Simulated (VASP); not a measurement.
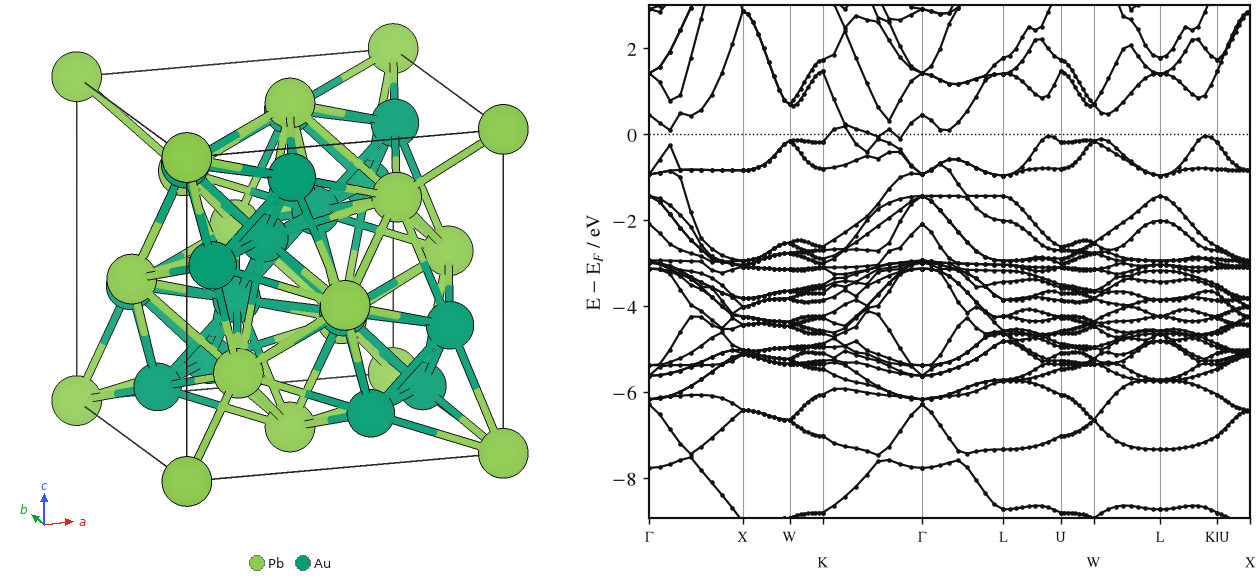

Write a caption that states what the plot shows.

Band structure of Au₂Pb, space group Fd-3m, 6 atoms in the primitive cell (cubic a = 7.927 Å), beside the structure. VASP 6.6.1; PBE, VASP PAW PBE potentials, release 64 (Pb_d, Au), no spin polarisation, no spin-orbit coupling, 6×6×6 k mesh, 520 eV cutoff, Fermi-Dirac smearing of 0.05 eV. Energies are counted from the Fermi level.

A metal: bands cross the Fermi level along this path. At L the nearest levels lie 0.96 eV below and 1.41 eV above the Fermi level.

Spin-orbit coupling is left out, which matters for Pb and Au. The cell is at 7 GPa in this functional. Bands are joined in order of energy, so crossings between the computed points show as kinks or gaps.

Time and hardware: the PBE band structure behind this (6 atoms in its input) took 11 min of wall time on one MPI rank of Intel Xeon Platinum 8375C (Ice Lake). The host was shared with other jobs, which can slow a run.
